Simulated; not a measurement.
The calculation's input:

```
crystal:
  lattice:
    - [0.0, 3.0789914282, 3.0789914282]
    - [3.0789914282, 0.0, 3.0789914282]
    - [3.0789914282, 3.0789914282, 0.0]
  atoms:
    - { symbol: Hg, position: [0.0, 0.0, 0.0] }
    - { symbol: Se, position: [0.75, 0.75, 0.75] }
hamiltonian:
  xc: pbe
  pseudopotentials: { kind: paw }
kpoints:
  mp_grid: { grid: [8, 8, 8] }
scf:
  occupations: { method: fermi_dirac, width: 0.05 }
output:
  forces: true
  stress: true
  eigenvalues: true
  write_density: true
  write_potential: true
  elf: true
  volumetric_format: npy
```

Run with:

```sh
dft run input.yaml --threads 2 --pin off --max-ram 5632MiB --backend cpu --events-out ev --progress --plain --runs-dir out
```

Below, planes, directions and counts refer to the conventional cell (a = 6.16 Å, b = 6.16 Å, c = 6.16 Å, α = 90.00°, β = 90.00°, γ = 90.00°).

Space group F-43m; computed pressure about 2 GPa in this cell.

Level of theory: Kohn-Sham DFT of a periodic cell, PBE, built-in PAW.

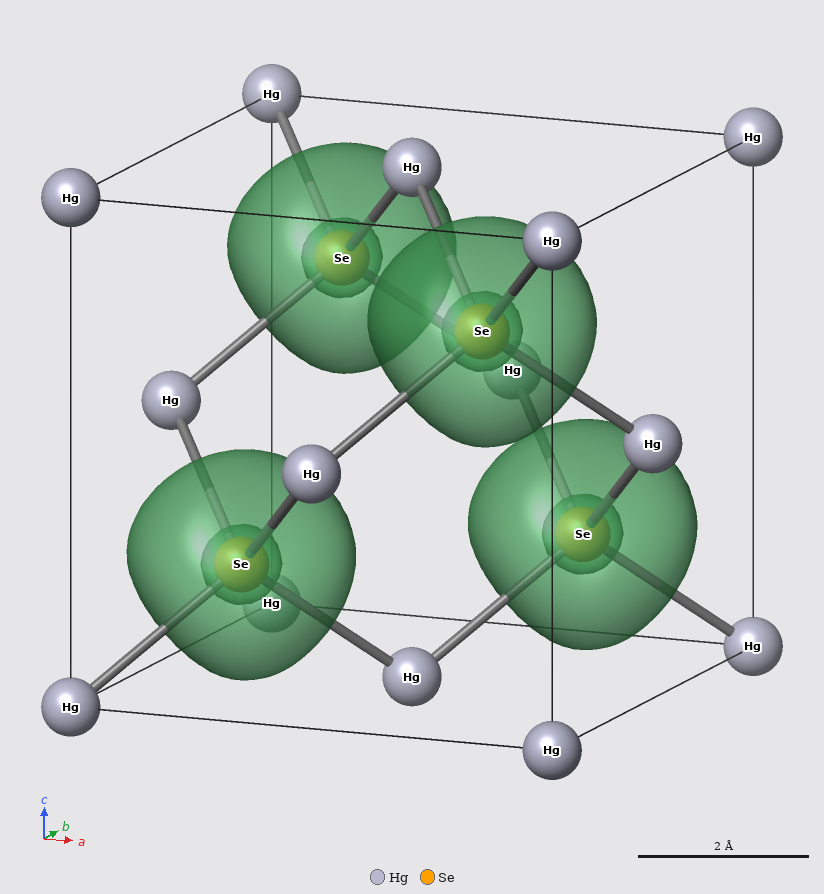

HgSe. Isosurface of the ELF at 0.55 (green), seen slightly off an axis. Only the valence region is drawn (cores and ρ < 0.01 e/Å³ removed). Sticks mark near contacts.

Core electrons are frozen (PAW), and the valence fields are smoothed inside the atomic spheres.

Question: Describe the localisation domains.

Answer: At this value the surface marks out four regions wrapped around Se (the valence shell of each), counted in one cell of 8 atoms. Regions shared between cells count once.

Values along some short contacts:
Hg–Se (2.67 Å): the ELF is about 0.35 at the midpoint and 0.20 at its lowest between the atoms.
